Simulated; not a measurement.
Consider this structure.

```
Co O
1.0
     4.20538    0.00000    0.00000
     0.00000    4.20538    0.00000
     0.00000    0.00000    4.20538
Co O
4 4
Direct
  0.00000 0.00000 0.00000
  0.00000 0.50000 0.50000
  0.50000 0.00000 0.50000
  0.50000 0.50000 0.00000
  0.50000 0.00000 0.00000
  0.50000 0.50000 0.50000
  0.00000 0.00000 0.50000
  0.00000 0.50000 0.00000
```

> What crystal do these data define?

The material is CoO. It is face-centred cubic, space group Fm-3m (No. 225). In terms of structure types, this is rock salt (NaCl type). In the cell are 4 Co, 4 O, which makes 4 formula units. Around each Co lie six O in an octahedral arrangement at 2.10 Å. The O atoms are each bonded to six Co in an octahedral arrangement at 2.10 Å. The bonds build a three-dimensional framework.

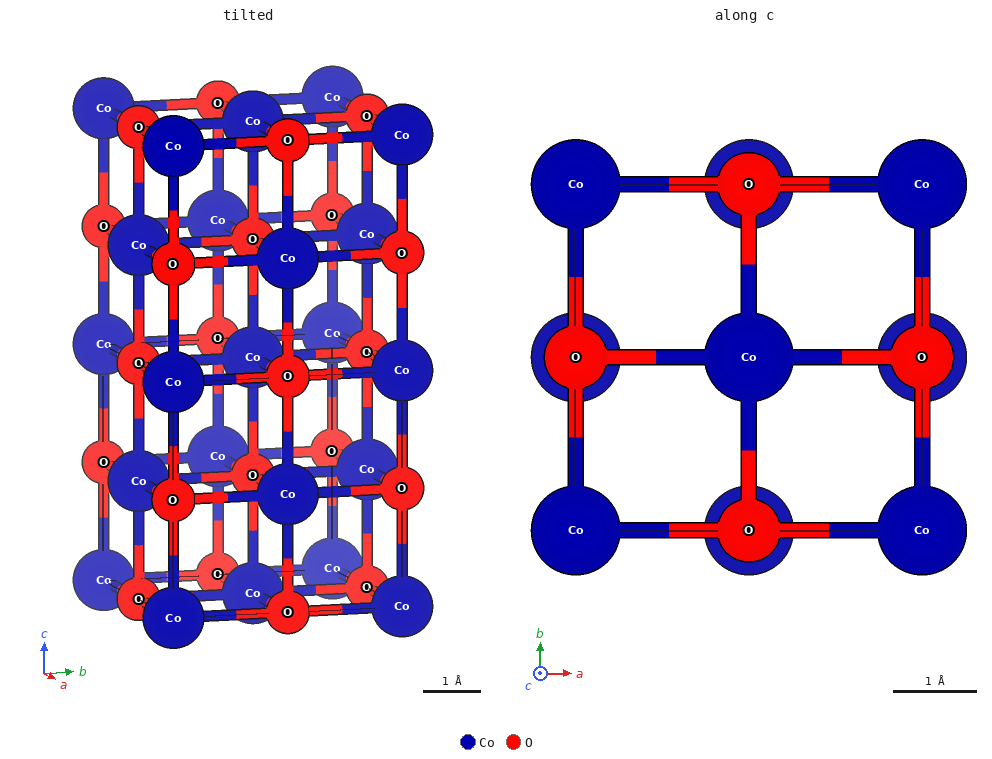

Ball-and-stick representation of a periodic structure, projected slightly off an axis and along the c axis. A 1×1×2 array of cells is drawn; the conventional unit cell has the solid edges.

Provenance: a structure as deposited in the Crystallography Open Database. The cell was then strained or its atoms displaced on purpose. It was run through an electronic-structure code as a DFT input.

At this level of theory the cell isn't at rest (stretched, at -4 GPa), so its distances can differ from those at equilibrium, the more so the softer the solid.

Timing: the run behind this (2 atoms in its input) took 1.9 min of wall time on one thread of Arm Neoverse N1, with a peak memory of 0.69 GiB. Launch command: `dft run input.yaml --threads 1 --pin off --max-ram 3072MiB --backend cpu --events-out ev --progress --plain --runs-dir out`. The host was shared, so the time is rough. The program was a development build.
